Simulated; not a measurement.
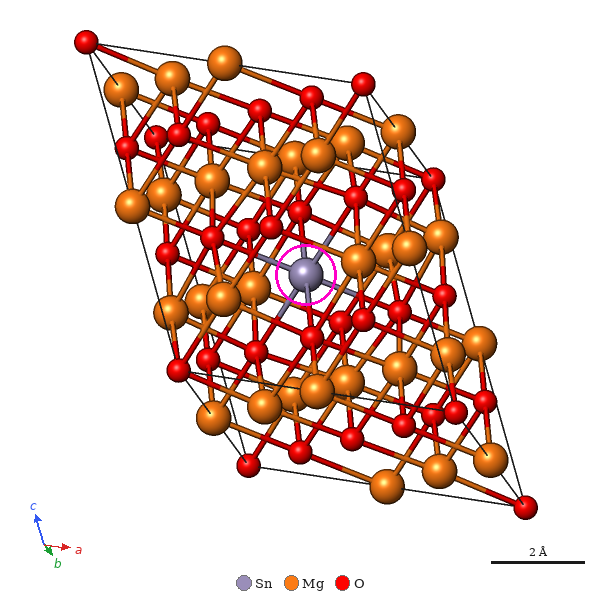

View from a general direction, drawn as a ball-and-stick model. The supercell is outlined; an atom on or near a face, edge or corner is repeated at each equivalent position. The host is MgO, in a cell of 32 sites, and the cell is neutral. A ring marks the defect's site.

Question: What defect is present?

Answer: Tin on a magnesium site (a substitutional impurity). It is bonded to six O in an octahedral arrangement at about 2.3 Å.

The atoms were relaxed in the host's cell with the program, DFT PBE, scalar-relativistic, plane waves, PAW.

The PBE relaxation behind this (32 atoms in its input) took 17 s on 4 threads of Arm Neoverse V1, with a peak memory of 0.79 GiB. The machine was shared, and the program was a development build.
